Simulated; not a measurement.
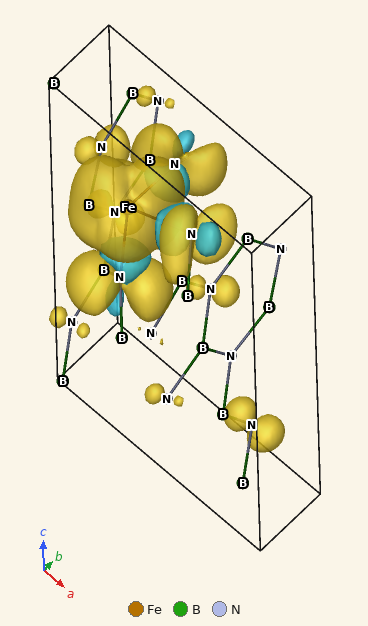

*FeB11N12 (cell charge +1, with a compensating background) (cell with a defect). Isosurfaces of the magnetisation density (up minus down) at +0.015 (yellow) and −0.015 e/Å³ (cyan), seen slightly off an axis. Sticks mark near contacts.*

Spin-polarised.

All numbers below come from an electronic-structure code, DFT PBE+D3(BJ), scalar-relativistic, plane waves, PAW.

In a PAW calculation such maps are meaningful between the atoms, not at the nuclei.

### Where is the spin, and how is it ordered?

The spin density sits on Fe: +1.4 μB in one cell of 24 atoms, with smaller moments on other sites: N (up to +0.05 μB): a single local moment. The cell of the calculation (24 atoms) carries 2.0 μB of net spin moment.

Run time: the PBE+D3(BJ) relaxation behind this (24 atoms in its input) took 32 s on 4 threads of Arm Neoverse V1, with a peak memory of 0.72 GiB. The host was shared, and the program was a development build.
